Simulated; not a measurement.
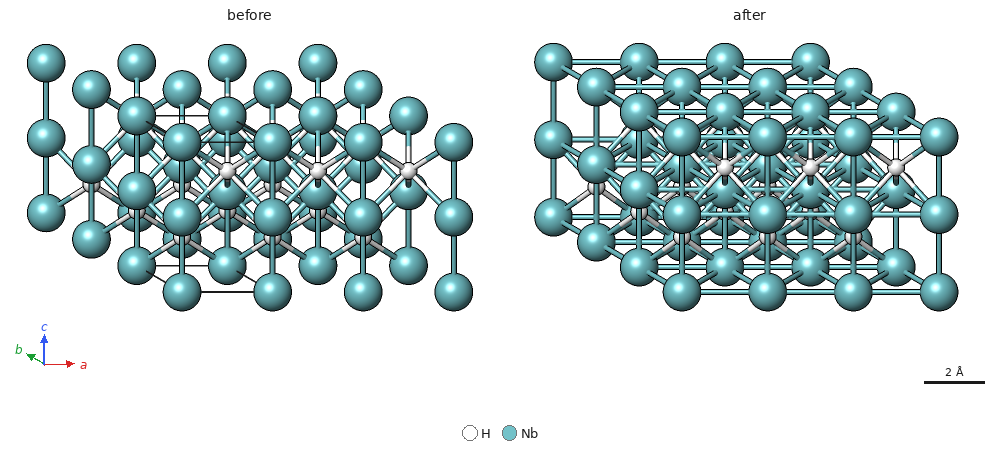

Left: a symmetric starting cell of NbH (made from another compound by putting Nb in place of Mo). Right: the same structure after one change, at the same scale. A ball-and-stick model of the cell of the calculation, repeated 3 × 3 × 1 with one cell outlined, seen from a free direction.

Level of theory: DFT PBEsol, scalar-relativistic, plane waves, PAW. (plane-wave cutoff 420 eV; k-point mesh 18 × 18 × 8; occupations gaussian; smearing width 0.1 eV; no spin polarisation)

What was changed?

Answer. The cell is strained by +3.6 % along c and −5.4 % across it (volume −7.4 %), the atoms keeping their fractional coordinates. No relaxation follows. The starting cell wasn't computed here and needn't be at equilibrium, so the pressure needn't be due to the change alone.

And its effect?

Answer. Some distances before and after: Nb–Nb 3.024 → 2.859 Å, Nb–Nb 2.653 → 2.748 Å, H–Nb 2.193 → 2.148 Å. The space group stays P6_3/mmc (No. 194). The pressure is 8.1 GPa (not all of it need come from the change, since the unchanged cell can be under pressure at this level too). The principal stresses (compression positive) are −1.6 GPa along c and 12.9 GPa across it. All forces vanish by symmetry.

The PBEsol single point behind this (4 atoms in its input) needed 8.6 s of wall time on one thread (processor not recorded). The program was a development build.
